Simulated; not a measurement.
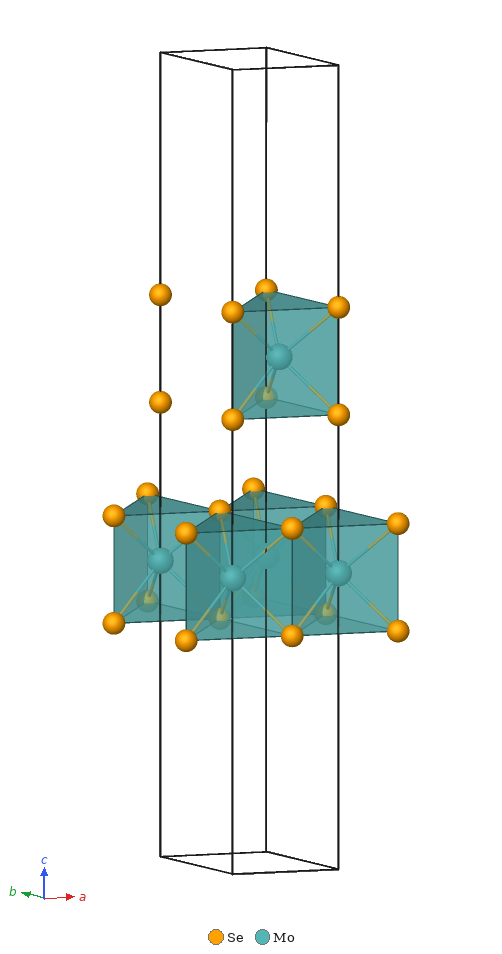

Polyhedral drawing of the structure, looking from the side at a slight tilt. The parallelepiped is the simulation cell. Some atoms of the next cells are drawn as well.

MoSe2, a = 3.27 Å, b = 3.27 Å, c = 24.89 Å, α = 90.00°, β = 90.00°, γ = 120.00°.

Computational set-up: unnamed code, DFT LDA, scalar-relativistic, plane waves, PAW, 420 eV cutoff, the zone sampled with 9×9×1 points, Gaussian smearing of 0.05 eV, no spin polarisation.

What does the calculation say: metal or gapped?

A semiconductor at this level, with a gap of 1.33 eV on the k-mesh (the true edges may lie between mesh points, so the gap can be somewhat smaller).

Source of the structure: a structure as deposited in the Crystallography Open Database, from which, or from its relaxed cell, a slab was cut. Earlier steps of the study may have refined or changed the cell and positions. A calculation with the program used it as input.

Run time: a run of the LDA single point behind this (6 atoms in its input) took 16 s of wall time on one thread of Arm Neoverse V2, with a peak memory of 0.43 GiB. The host was shared with other jobs. The program was a development build.
